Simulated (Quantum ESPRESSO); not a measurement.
Relaxation of cell and atoms of TiO (part 2 of 2)

Continued. System: TiO (P-6m2, 2 atoms in the cell). Method: Kohn-Sham DFT of a periodic cell, PBEsol, DFT+U, GBRV 1.5 PBEsol, no spin polarisation (Quantum ESPRESSO 7.5); cutoff 612.26 eV, 10×10×8 k-mesh, fermi-dirac of 0.05 eV. The structure derives from an entry of the Crystallography Open Database.

Geometry of the input (Å; fractional positions):
```
3.0310  0.0000  0.0000
-1.5155  2.6249  0.0000
0.0000  0.0000  3.2377
Ti 0.6667  0.3333  0.0000
O  0.0000  0.0000  0.5000
```

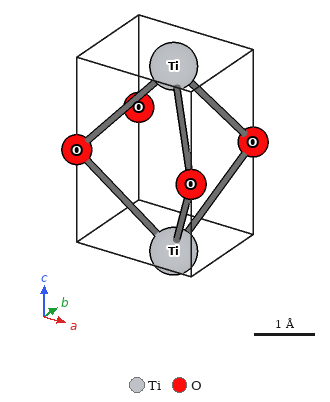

The structure as given in the input (ball-and-stick view of the cell of the calculation, seen slightly off an axis).

### Output, continued
```
     total energy              =    -151.28746661 Ry
     estimated scf accuracy    <       0.00000247 Ry

     iteration #  8     ecut=    45.00 Ry     beta= 0.30
     Davidson diagonalization with overlap
     ethr =  1.37E-08,  avg # of iterations =  2.0

     negative rho (up, down):  4.710E-04 0.000E+00

     total energy              =    -151.28747027 Ry
     estimated scf accuracy    <       0.00000020 Ry

     iteration #  9     ecut=    45.00 Ry     beta= 0.30
     Davidson diagonalization with overlap
     ethr =  1.09E-09,  avg # of iterations =  1.8

     negative rho (up, down):  4.710E-04 0.000E+00

     total energy              =    -151.28747041 Ry
     estimated scf accuracy    <       0.00000004 Ry

     iteration # 10     ecut=    45.00 Ry     beta= 0.30
     Davidson diagonalization with overlap
     ethr =  2.43E-10,  avg # of iterations =  1.0

     negative rho (up, down):  4.710E-04 0.000E+00

     total energy              =    -151.28747045 Ry
     estimated scf accuracy    <          7.2E-09 Ry

     iteration # 11     ecut=    45.00 Ry     beta= 0.30
     Davidson diagonalization with overlap
     ethr =  3.98E-11,  avg # of iterations =  2.0

     negative rho (up, down):  4.710E-04 0.000E+00

     total energy              =    -151.28747046 Ry
     estimated scf accuracy    <          3.9E-10 Ry

     iteration # 12     ecut=    45.00 Ry     beta= 0.30
     Davidson diagonalization with overlap
     ethr =  2.15E-12,  avg # of iterations =  2.0

     negative rho (up, down):  4.710E-04 0.000E+00

     total energy              =    -151.28747047 Ry
     estimated scf accuracy    <          1.1E-11 Ry

     iteration # 13     ecut=    45.00 Ry     beta= 0.30
     Davidson diagonalization with overlap
     ethr =  1.00E-13,  avg # of iterations =  1.4

     negative rho (up, down):  4.709E-04 0.000E+00

     End of self-consistent calculation

     =================== HUBBARD OCCUPATIONS ===================
     ------------------------ ATOM    1 ------------------------
     Tr[ns(  1)] =   2.45366
     eigenvalues:
       0.105  0.105  0.284  0.284  0.449
     eigenvectors (columns):
      -0.000  0.000 -0.000  0.000  1.000
      -0.292 -0.956  0.000  0.000 -0.000
      -0.956  0.292  0.000 -0.000 -0.000
      -0.000  0.000  0.612  0.791 -0.000
      -0.000  0.000 -0.791  0.612 -0.000
     occupation matrix ns (before diag.):
       0.449 -0.000 -0.000 -0.000 -0.000
      -0.000  0.105 -0.000  0.000  0.000
      -0.000 -0.000  0.105 -0.000 -0.000
      -0.000  0.000 -0.000  0.284  0.000
      -0.000  0.000 -0.000  0.000  0.284

     Number of occupied Hubbard levels =    2.4537

          k = 0.0000 0.0000 0.0000 (   671 PWs)   bands (ev):

   -41.3044 -17.4003 -17.3035 -17.3035  -4.7120  11.4547  11.4547  11.7092
    13.8349  18.1340  18.9604  18.9604  20.3988  20.3988  30.6652  33.5099
    33.5099  35.1534

          k =-0.0000 0.0000 0.1350 (   677 PWs)   bands (ev):

   -41.2937 -17.5072 -17.2957 -17.2957  -4.5336  10.7342  11.5215  11.5215
    14.6621  18.5765  18.5765  18.6471  20.5049  20.5049  30.7055  33.9105
    33.9105  34.1513

          k =-0.0000 0.0000 0.2700 (   671 PWs)   bands (ev):

   -41.2676 -17.7576 -17.2768 -17.2768  -4.0910   9.2103  11.6851  11.6851
    15.9987  17.9408  17.9408  19.9278  20.4456  20.4456  29.2840  34.5216
    35.0803  35.0803

          k =-0.0000 0.0000 0.4049 (   672 PWs)   bands (ev):

   -41.2412 -17.9985 -17.2579 -17.2579  -3.6239   8.0143  11.8502  11.8502
    17.1959  17.5048  17.5048  20.1673  20.1673  21.6858  26.7180  36.2807
    36.5680  36.7134

          k = 0.0000-0.0000-0.5399 (   684 PWs)   bands (ev):

   -41.2301 -18.0959 -17.2501 -17.2501  -3.4204   7.5579  11.9185  11.9185
    17.3659  17.3659  17.6933  20.0083  20.0083  23.4137  24.6444  35.7896
    37.6363  37.6979

          k = 0.0000 0.1232-0.0000 (   666 PWs)   bands (ev):

   -41.2931 -17.3901 -17.3815 -17.3191  -4.5913  10.9738  11.4819  11.6300
    14.0197  18.7026  18.7731  19.0326  20.3538  20.4733  30.4435  33.3151
    33.7801  34.8565

          k = 0.0000 0.1232 0.1350 (   673 PWs)   bands (ev):

   -41.2824 -17.4968 -17.3696 -17.3111  -4.4274  10.7210  11.1012  11.5296
    14.7467  18.4282  18.6497  19.1605  20.5112  20.6114  30.4669  33.1666
    34.1396  34.4367

          k = 0.0000 0.1232 0.2700 (   680 PWs)   bands (ev):

   -41.2566 -17.7410 -17.3473 -17.2916  -4.0218   9.2996  11.3151  11.6413
    15.9376  17.9289  18.0580  19.9474  20.5343  20.9738  29.2638  33.2916
    35.1723  35.2089

          k = 0.0000 0.1232 0.4049 (   677 PWs)   bands (ev):

   -41.2305 -17.9759 -17.3251 -17.2722  -3.5954   8.1642  11.5422  11.7458
    16.7096  17.6855  17.9319  19.9418  20.3184  22.3463  26.9012  34.0393
    36.5563  36.7840

          k = 0.0000 0.1232-0.5399 (   682 PWs)   bands (ev):

   -41.2195 -18.0709 -17.3160 -17.2642  -3.4100   7.7316  11.6352  11.7862
    16.8087  17.5775  18.2066  19.8098  20.1809  24.0978  24.7822  34.2122
    37.4398  37.9790

          k = 0.0000 0.2465-0.0000 (   676 PWs)   bands (ev):

   -41.2631 -17.5812 -17.3633 -17.3598  -4.2724   9.9615  11.4319  11.5427
    14.4463  18.3546  19.2582  20.0010  20.2378  20.6352  30.0010  32.7282
    34.3921  34.4370

          k = 0.0000 0.2465 0.1350 (   672 PWs)   bands (ev):

   -41.2528 -17.5737 -17.4550 -17.3512  -4.1473  10.0510  10.8122  11.5389
    14.9471  18.2583  18.8899  19.8986  20.5134  21.1624  29.9917  32.1051
    34.5137  34.6605

          k = 0.0000 0.2465 0.2700 (   674 PWs)   bands (ev):

   -41.2276 -17.7006 -17.5253 -17.3304  -3.8404   9.4684  10.5119  11.5193
    15.7983  18.0716  18.4289  19.9360  20.7284  22.1654  29.2206  31.5815
    35.1077  35.3211

          k = 0.0000 0.2465 0.4049 (   681 PWs)   bands (ev):

   -41.2022 -17.9171 -17.4985 -17.3097  -3.5222   8.5274  10.8031  11.4840
    16.2237  18.2101  18.3978  19.7581  20.6774  23.5301  27.3724  31.9446
    35.6621  36.2394

          k = 0.0000 0.2465-0.5399 (   680 PWs)   bands (ev):

   -41.1916 -18.0059 -17.4862 -17.3011  -3.3852   8.1633  10.9323  11.4647
    16.2716  18.1689  18.7511  19.5935  20.6019  25.0393  25.5824  32.2362
    35.5652  36.7796

          k = 0.0000 0.3697-0.0000 (   680 PWs)   bands (ev):

   -41.2254 -17.8201 -17.4099 -17.3301  -3.8702   8.9660  11.2031  11.5976
    14.7468  18.2663  19.6166  20.0986  20.7697  21.3183  29.4663  31.8919
    34.2644  34.9977

          k = 0.0000 0.3697 0.1350 (   671 PWs)   bands (ev):

   -41.2154 -17.8032 -17.4187 -17.4007  -3.7952   9.0885  10.7631  11.5289
    15.0871  18.2988  19.2887  20.2826  20.4892  22.1581  29.4319  31.1937
    34.4009  34.9434

          k = 0.0000 0.3697 0.2700 (   672 PWs)   bands (ev):

   -41.1912 -17.7663 -17.6241 -17.3782  -3.6149   9.2497  10.0459  11.3580
    15.7156  18.3484  19.0239  20.0387  20.8904  23.3120  29.0164  30.4187
    34.3089  34.7780

          k = 0.0000 0.3697 0.4049 (   674 PWs)   bands (ev):

   -41.1668 -17.8465 -17.7063 -17.3558  -3.4339   8.8714  10.0257  11.1816
    16.0472  18.7737  18.9760  19.8354  21.0514  24.4354  27.9410  30.4532
    33.6351  34.5923

          k = 0.0000 0.3697-0.5399 (   690 PWs)   bands (ev):

   -41.1566 -17.9260 -17.6924 -17.3465  -3.3579   8.6303  10.1287  11.1073
    16.0938  18.9965  19.2175  19.6028  21.0703  25.1552  27.1071  30.7042
    33.0581  34.5170

          k = 0.0000 0.4929-0.0000 (   676 PWs)   bands (ev):

   -41.1942 -18.0078 -17.4503 -17.3033  -3.5352   8.2687  11.0293  11.6267
    14.7144  18.6311  19.9789  19.9889  20.8267  22.3678  28.5085  31.4908
    34.4790  35.0221

          k = 0.0000 0.4929 0.1350 (   675 PWs)   bands (ev):

   -41.1845 -17.9860 -17.4405 -17.3870  -3.5029   8.4021  10.7001  11.5056
    15.0472  18.6054  19.7137  20.4370  20.5271  23.0283  28.4085  31.0322
    34.2054  34.6822

          k = 0.0000 0.4929 0.2700 (   677 PWs)   bands (ev):

   -41.1611 -17.9335 -17.5856 -17.4168  -3.4298   8.6956  10.0708  11.2228
    15.7103  18.6197  19.6610  20.2658  20.9261  24.0833  28.1607  30.3686
    33.3236  33.8867

          k = 0.0000 0.4929 0.4049 (   673 PWs)   bands (ev):

   -41.1375 -17.8811 -17.7794 -17.3931  -3.3633   8.9065   9.6271  10.9522
    16.1462  19.0391  19.7318  20.0566  21.2853  24.8055  27.9988  30.0485
    31.9625  33.1385

          k = 0.0000 0.4929-0.5399 (   674 PWs)   bands (ev):

   -41.1277 -17.8616 -17.8562 -17.3832  -3.3375   8.9314   9.5219  10.8434
    16.2489  19.5859  19.7386  19.7799  21.4140  25.0563  27.9307  30.0621
    31.1827  32.8423

          k =-0.0000-0.6161 0.0000 (   688 PWs)   bands (ev):

   -41.1820 -18.0783 -17.4658 -17.2930  -3.4044   8.0176  10.9651  11.6343
    14.6436  18.8674  19.9477  20.1366  20.8367  22.8490  27.8714  31.4785
    34.6444  34.8993

          k =-0.0000-0.6161 0.1350 (   680 PWs)   bands (ev):

   -41.1725 -18.0548 -17.4557 -17.3748  -3.3889   8.1544  10.6706  11.4935
    14.9963  18.7696  19.9178  20.3945  20.6558  23.4166  27.7759  31.1381
    34.1092  34.4642

          k =-0.0000-0.6161 0.2700 (   680 PWs)   bands (ev):

   -41.1495 -17.9983 -17.5691 -17.4315  -3.3580   8.4711  10.0924  11.1705
    15.7193  18.7181  19.9778  20.4243  20.8844  24.3671  27.6515  30.5149
    32.9245  33.4838

          k =-0.0000-0.6161 0.4049 (   682 PWs)   bands (ev):

   -41.1262 -17.9418 -17.7591 -17.4073  -3.3364   8.8025   9.5831  10.8679
    16.2389  19.1374  20.0738  20.1857  21.3460  24.8579  27.8160  30.1233
    31.3874  32.5697

          k =-0.0000-0.6161-0.5399 (   672 PWs)   bands (ev):

   -41.1165 -17.9181 -17.8369 -17.3972  -3.3299   9.0243   9.2989  10.7476
    16.3812  19.7421  19.8153  20.1178  21.5378  24.9532  27.9791  30.1171
    30.4963  32.2028

          k = 0.1067 0.1848-0.0000 (   675 PWs)   bands (ev):

   -41.2724 -17.5147 -17.3715 -17.3528  -4.3715  10.2755  11.4861  11.4923
    14.3419  18.4148  19.1733  19.6798  20.2297  20.6341  30.1318  32.9316
    34.2234  34.5026

          k = 0.1067 0.1848 0.1350 (   671 PWs)   bands (ev):

   -41.2620 -17.5163 -17.4574 -17.3443  -4.2342  10.3592  10.7996  11.5093
    14.9083  18.2539  18.8197  19.7571  20.4911  20.9770  30.1256  32.5229
    33.8473  35.0931

          k = 0.1067 0.1848 0.2700 (   674 PWs)   bands (ev):

   -41.2366 -17.7120 -17.4668 -17.3237  -3.8965   9.4400  10.7416  11.5334
    15.8567  17.9483  18.3534  19.9393  20.6646  21.8367  29.2499  32.0283
    34.5908  36.1126

          k = 0.1067 0.1848 0.4049 (   675 PWs)   bands (ev):

   -41.2110 -17.9352 -17.4405 -17.3030  -3.5446   8.4229  11.0282  11.5511
    16.3383  17.9907  18.3280  19.7788  20.5711  23.2179  27.2330  32.4397
    35.8796  37.2498

          k = 0.1067 0.1848-0.5399 (   684 PWs)   bands (ev):

   -41.2003 -18.0259 -17.4292 -17.2945  -3.3924   8.0349  11.1423  11.5606
    16.3862  17.9778  18.6159  19.6368  20.4731  24.9761  25.1547  32.7333
    36.4103  36.9542

          k = 0.1067 0.3081-0.0000 (   677 PWs)   bands (ev):

   -41.2386 -17.7201 -17.4117 -17.3416  -4.0105   9.3763  11.2841  11.4333
    14.8032  18.0514  19.4764  20.0045  20.8748  21.0245  29.7397  32.1904
    34.3006  34.7710

          k = 0.1067 0.3081 0.1350 (   679 PWs)   bands (ev):

   -41.2285 -17.7061 -17.4320 -17.4021  -3.9179   9.5078  10.7411  11.4217
    15.1772  18.0531  19.1597  20.2008  20.5061  21.8940  29.7097  31.6784
    33.5229  35.7916

          k = 0.1067 0.3081 0.2700 (   671 PWs)   bands (ev):

   -41.2040 -17.6974 -17.6196 -17.3795  -3.6930   9.5259  10.0479  11.3301
    15.8259  18.0764  18.8747  20.0274  20.8104  22.9870  29.2735  30.6875
    33.8306  36.2386

          k = 0.1067 0.3081 0.4049 (   675 PWs)   bands (ev):

   -41.1792 -17.8701 -17.6194 -17.3568  -3.4637   8.7928  10.2724  11.2513
    16.0992  18.4650  18.8795  19.7741  20.9257  24.1912  27.8286  30.7738
    34.4823  34.9841

          k = 0.1067 0.3081-0.5399 (   678 PWs)   bands (ev):

   -41.1689 -17.9536 -17.6056 -17.3473  -3.3663   8.4855  10.3834  11.2346
    16.1104  18.6626  19.0897  19.5948  20.9115  25.1501  26.6331  31.1393
    33.8017  35.1194

          k = 0.1067 0.4313-0.0000 (   673 PWs)   bands (ev):

   -41.2042 -17.9183 -17.4712 -17.3116  -3.6402   8.6227  11.0912  11.3374
    15.0530  18.1522  19.7171  19.7754  21.0651  22.3695  29.0941  31.4686
    34.4943  34.9934

          k = 0.1067 0.4313 0.1350 (   676 PWs)   bands (ev):

   -41.1944 -17.8987 -17.4611 -17.3966  -3.5946   8.7615  10.6911  11.2839
    15.3342  18.1992  19.4803  20.1713  20.7588  22.9925  29.0179  31.0826
    33.4401  35.6485

          k = 0.1067 0.4313 0.2700 (   675 PWs)   bands (ev):

   -41.1708 -17.8517 -17.5982 -17.4359  -3.4873   9.0368   9.9841  11.1067
    15.8669  18.3821  19.3925  20.2463  20.8758  23.9749  28.7447  30.2673
    32.9606  34.6904

          k = 0.1067 0.4313 0.4049 (   676 PWs)   bands (ev):

   -41.1469 -17.8207 -17.7783 -17.4110  -3.3837   9.0131   9.6627  10.9735
    16.1504  18.8949  19.4839  19.9931  21.2093  24.7725  28.2749  29.8247
    32.4511  33.4512

          k = 0.1067 0.4313-0.5399 (   680 PWs)   bands (ev):

   -41.1370 -17.8815 -17.7779 -17.4007  -3.3415   8.8626   9.6686  10.9456
    16.1911  19.2964  19.6560  19.7121  21.3138  25.1454  27.8667  30.0554
    31.4422  33.4758

          k = 0.1067 0.5545-0.0000 (   681 PWs)   bands (ev):

   -41.1825 -18.0379 -17.5079 -17.2930  -3.4050   8.1995  10.9786  11.2589
    15.0461  18.6292  19.6326  19.6995  21.1574  23.3993  28.1589  31.2525
    34.8420  34.8939

          k = 0.1067 0.5545 0.1350 (   681 PWs)   bands (ev):

   -41.1730 -18.0152 -17.4972 -17.3747  -3.3897   8.3375  10.6647  11.1714
    15.3256  18.5931  19.5998  20.0884  20.9240  23.8573  28.0714  30.9924
    33.6826  34.8920

          k = 0.1067 0.5545 0.2700 (   681 PWs)   bands (ev):

   -41.1500 -17.9607 -17.5692 -17.4706  -3.3582   8.6340  10.0646  10.9520
    15.9097  18.6860  19.7209  20.5031  20.8111  24.6073  27.9097  30.4549
    32.6484  33.4581

          k = 0.1067 0.5545 0.4049 (   673 PWs)   bands (ev):

   -41.1267 -17.9061 -17.7588 -17.4446  -3.3342   8.8876   9.5332  10.8091
    16.3214  19.1511  19.8754  20.2841  21.3275  24.9674  27.9798  29.9659
    31.2895  32.4740

          k = 0.1067 0.5545-0.5399 (   670 PWs)   bands (ev):

   -41.1170 -17.8828 -17.8370 -17.4337  -3.3264   9.0471   9.2469  10.7811
    16.4286  19.6084  19.8434  20.1648  21.5455  25.0233  28.1735  29.9375
    30.0922  32.4237

          k = 0.2134 0.3697-0.0000 (   672 PWs)   bands (ev):

   -41.2081 -17.8590 -17.5049 -17.3147  -3.6802   8.8747  11.0536  11.1200
    15.3810  17.7142  19.6209  19.6302  21.2303  22.5060  29.4083  31.4224
    34.5725  34.9423

          k = 0.2134 0.3697 0.1350 (   676 PWs)   bands (ev):

   -41.1983 -17.8407 -17.4941 -17.4002  -3.6296   9.0329  10.6036  11.0993
    15.6317  17.7927  19.4133  20.0572  20.8879  23.0777  29.3280  31.3837
    32.6658  36.8294

          k = 0.2134 0.3697 0.2700 (   678 PWs)   bands (ev):

   -41.1746 -17.7981 -17.6016 -17.4675  -3.5092   9.3756   9.7913  10.9767
    16.0530  18.1057  19.3512  20.2842  20.8201  23.9813  29.1712  30.1943
    32.4777  35.3364

          k = 0.2134 0.3697 0.4049 (   668 PWs)   bands (ev):

   -41.1506 -17.8153 -17.7376 -17.4410  -3.3908   9.0930   9.6520  10.9532
    16.1943  18.7475  19.4693  19.9698  21.1694  24.7700  28.6026  29.4867
    32.6781  33.4582

          k = 0.2134 0.3697-0.5399 (   670 PWs)   bands (ev):

   -41.1406 -17.8892 -17.7259 -17.4300  -3.3419   8.8427   9.7065  10.9958
    16.1833  19.1405  19.6423  19.7210  21.2753  25.1901  27.8701  30.0248
    31.4121  33.7233

          k = 0.2134 0.4929-0.0000 (   677 PWs)   bands (ev):

   -41.1834 -17.9537 -17.5950 -17.2930  -3.4063   8.5845  10.6284  11.0006
    15.8291  17.8378  19.3017  19.4028  21.4969  24.0990  28.7854  30.6591
    35.1304  35.2276

          k = 0.2134 0.4929 0.1350 (   677 PWs)   bands (ev):

   -41.1738 -17.9327 -17.5827 -17.3745  -3.3912   8.7375  10.4584  10.7813
    15.9982  17.9354  19.3835  19.7614  21.2292  24.4272  28.6989  30.6850
    32.9527  36.0528

          k = 0.2134 0.4929 0.2700 (   671 PWs)   bands (ev):

   -41.1508 -17.8822 -17.5699 -17.5510  -3.3585   9.0145   9.9056  10.6050
    16.3095  18.3477  19.5623  20.4639  20.8417  24.9305  28.4445  30.5263
    31.5948  33.8737

          k = 0.2134 0.4929 0.4049 (   669 PWs)   bands (ev):

   -41.1275 -17.8324 -17.7569 -17.5224  -3.3308   9.0965   9.3792  10.7168
    16.4800  19.0213  19.7912  20.3462  21.2914  25.1352  28.4122  29.4780
    31.1962  32.3540

          k = 0.2134 0.4929-0.5399 (   664 PWs)   bands (ev):

   -41.1178 -17.8371 -17.8086 -17.5099  -3.3208   9.0841   9.1679  10.8303
    16.5107  19.4070  19.8883  20.2214  21.5582  25.1431  28.6520  29.4834
    29.5724  32.6471

          k = 0.2134 0.6161-0.0000 (   684 PWs)   bands (ev):

   -41.1739 -17.9858 -17.6326 -17.2847  -3.2996   8.4986  10.4421  10.9578
    15.9278  18.2769  18.9986  19.1793  21.5919  25.0008  28.1982  30.3633
    35.2628  35.6810

          k = 0.2134 0.6161 0.1350 (   678 PWs)   bands (ev):

   -41.1645 -17.9639 -17.6197 -17.3647  -3.2986   8.6413  10.3844  10.6632
    16.0825  18.2922  19.1488  19.6296  21.3448  25.2072  28.1788  30.3232
    33.4866  35.2750

          k = 0.2134 0.6161 0.2700 (   674 PWs)   bands (ev):

   -41.1417 -17.9112 -17.5896 -17.5535  -3.3002   8.8672  10.0289  10.3925
    16.4089  18.5734  19.5490  20.4686  20.8879  25.4175  28.0554  30.3780
    31.7719  33.1398

          k = 0.2134 0.6161 0.4049 (   671 PWs)   bands (ev):

   -41.1187 -17.8588 -17.7411 -17.5564  -3.3076   8.9253   9.4464  10.6249
    16.6500  19.1481  19.8824  20.5316  21.3016  25.2691  28.0497  29.7092
    30.8174  31.8572

          k = 0.2134 0.6161-0.5399 (   666 PWs)   bands (ev):

   -41.1090 -17.8369 -17.8172 -17.5432  -3.3122   8.9651   9.1627  10.7720
    16.7219  19.4951  19.9656  20.4520  21.6632  25.1006  28.5857  28.8956
    29.6840  32.2119

          k = 0.3202 0.5545-0.0000 (   678 PWs)   bands (ev):

   -41.1708 -17.9168 -17.7297 -17.2816  -3.2595   8.8560   9.8752  10.9546
    16.7292  17.6111  18.7705  18.9984  21.7655  25.9023  28.4969  29.4361
    36.0280  36.4356

          k = 0.3202 0.5545 0.1350 (   678 PWs)   bands (ev):

   -41.1615 -17.8954 -17.7157 -17.3609  -3.2640   9.0284   9.8159  10.6474
    16.7448  17.7576  19.0128  19.4237  21.5209  25.9357  28.5857  29.4806
    33.4879  35.8708

          k = 0.3202 0.5545 0.2700 (   670 PWs)   bands (ev):

   -41.1388 -17.8442 -17.6817 -17.5493  -3.2781   9.1370   9.8827  10.1185
    16.7834  18.3016  19.5286  20.3303  21.0237  25.8147  28.3036  30.2887
    31.1341  33.2282

          k = 0.3202 0.5545 0.4049 (   661 PWs)   bands (ev):

   -41.1158 -17.7937 -17.7337 -17.6471  -3.2966   8.9442   9.4188  10.5410
    16.8562  19.0311  19.9289  20.6295  21.2705  25.4385  28.0907  29.5026
    30.7584  31.5943

          k = 0.3202 0.5545-0.5399 (   660 PWs)   bands (ev):

   -41.1062 -17.8096 -17.7723 -17.6325  -3.3055   8.8474   9.2115  10.7753
    16.8944  19.3967  20.0179  20.5520  21.7115  25.1715  28.3996  28.8845
    29.4704  32.1273

     the Fermi energy is    17.3473 ev

!    total energy              =    -151.28747047 Ry
     estimated scf accuracy    <          7.8E-13 Ry
     smearing contrib. (-TS)   =      -0.00002908 Ry
     internal energy E=F+TS    =    -151.28744139 Ry

     The total energy is F=E-TS. E is the sum of the following terms:
     one-electron contribution =     -31.60622433 Ry
     hartree contribution      =      26.36649830 Ry
     xc contribution           =     -25.24507236 Ry
     ewald contribution        =    -121.11219144 Ry
     Hubbard energy            =       0.30954842 Ry

     convergence has been achieved in  13 iterations

     negative rho (up, down):  4.709E-04 0.000E+00

     Forces acting on atoms (cartesian axes, Ry/au):

     atom    1 type  1   force =     0.00000000    0.00000000   -0.00000000
     atom    2 type  2   force =    -0.00000000   -0.00000000    0.00000000

     Total force =     0.000000     Total SCF correction =     0.000000

     Computing stress (Cartesian axis) and pressure

     negative rho (up, down):  4.709E-04 0.000E+00
          total   stress  (Ry/bohr**3)                   (kbar)     P=        0.90
   0.00000755   0.00000000  -0.00000000            1.11        0.00       -0.00
   0.00000000   0.00000755   0.00000000            0.00        1.11        0.00
  -0.00000000   0.00000000   0.00000327           -0.00        0.00        0.48

=------------------------------------------------------------------------------=
   JOB DONE.
=------------------------------------------------------------------------------=
```

### Key numbers

| quantity | value |
| --- | --- |
| outcome | converged |
| space group (tolerance 0.01 Å) | P-6m2 (187) |
| electrons treated | 18 |
| free energy | −2058.3709 eV |
| Fermi energy | 17.347 eV |
| gap on the k-point mesh | none (metallic) |
| pressure | 0.09 GPa |
| final volume | 19.61 Å³ |
| largest force (length of the vector) at the end | under 0.001 eV/Å |
| final cell | a = 2.840 Å, b = 2.840 Å, c = 2.807 Å, α = 90.00°, β = 90.00°, γ = 120.00° |
| hardware | 2 threads of Intel Xeon @ 2.50GHz (Skylake/Cascade Lake), 189 GiB of memory available, shared host |
| wall time | 3.5 min (CPU time 6.7 min) |
| peak memory | 0.2 GiB |

Notes on the run: negative rho.
